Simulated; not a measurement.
System: HfB.

```xyz
8
Lattice="4.8086 0.0000 0.0000 0.0000 4.8086 0.0000 0.0000 0.0000 4.8086" Properties=species:S:1:pos:R:3 pbc="T T T"
Hf    2.4043    0.0000    0.0000
Hf    0.0000    2.4043    0.0000
Hf    0.0000    0.0000    2.4043
Hf    2.4043    2.4043    2.4043
B     0.0000    0.0000    0.0000
B     2.4043    2.4043    0.0000
B     2.4043    0.0000    2.4043
B     0.0000    2.4043    2.4043
```

Space group Fm-3m; computed pressure about 3 GPa in this cell; computed without spin polarisation.

Computed with DFT PBE, scalar-relativistic, plane waves, PAW.

Question: Predict the valence pseudo-density and electron localisation function between the atoms.

Answer: Hf–B (2.40 Å): ρ is about 0.42 e/Å³ halfway; the ELF peaks at about 0.75 in the valence shell of B, 0.8 Å from its nucleus, and is about 0.25 at the midpoint.

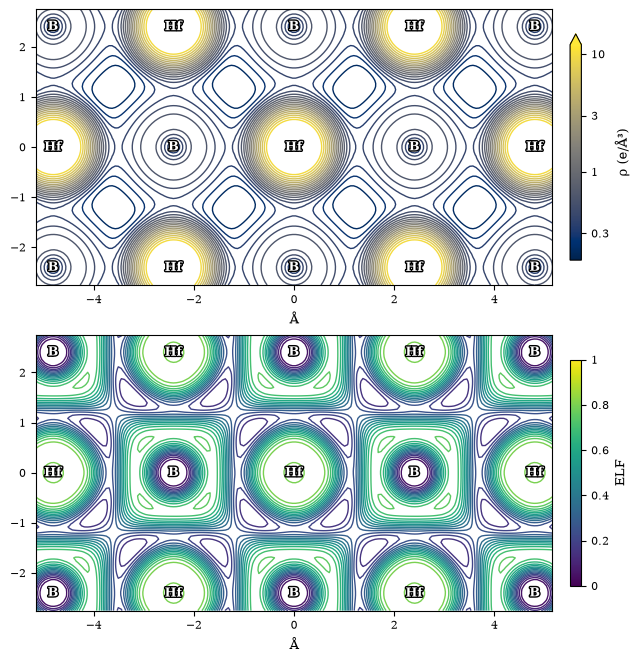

Computed valence pseudo-density and electron localisation function on the (100) plane of the conventional cell, in this order. 

Time and hardware: the PBE cell relaxation behind this (2 atoms in its input) took 27 s on one thread of Arm Neoverse V1, with a peak memory of 0.38 GiB. The host was shared with other jobs. The program was a development build.
